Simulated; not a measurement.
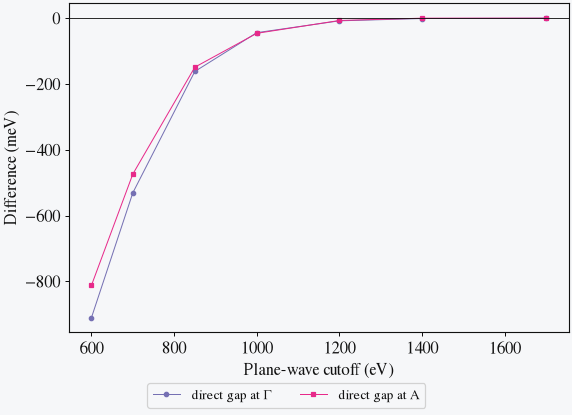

Gaps of GaN, space group P1, 4 atoms in the cell, atoms moved at random, drawn with an rms of 0.05 Å (a = 3.18 Å, b = 3.18 Å, c = 5.17 Å, α = 90.00°, β = 90.00°, γ = 120.00°) as the plane-wave cutoff is raised, all else fixed. The plot shows differences from the last run. In reduced coordinates of the cell that was run, A is (0, 0, 0.5). The cell is at 7 GPa in PBE. Method: PBE, PseudoDojo stringent (PBE files), no spin polarisation, no spin-orbit coupling, 7×7×4 k mesh, Fermi-Dirac smearing of 0.1 eV.

Q: How well are these gaps converged with the plane-wave cutoff?

A: The direct gap at Γ starts −910 meV from the last run and stays within 10 meV of it from 1200 eV on. The direct gap at A starts −812 meV from the last run and stays within 10 meV of it from 1200 eV on.

```csv
plane-wave cutoff,direct gap at Γ (eV),direct gap at A (eV)
600 eV,0.978,3.616
700 eV,1.357,3.954
850 eV,1.726,4.279
1000 eV,1.844,4.382
1200 eV,1.880,4.421
1400 eV,1.887,4.428
1700 eV,1.888,4.428
```

LDA, GGA and most meta-GGA functionals understate gaps.

Timing: 7 timed runs behind this took 24 to 67 s of wall time each (median 31 s), on 2 threads of Intel Xeon at 2.5 GHz (Skylake/Cascade Lake). Launch command: `dft run input.yaml --threads 2 --pin off --max-ram 5632MiB --backend cpu --events-out ev --progress --plain --runs-dir out`. The hosts were shared, so the times are rough. The program was a development build.
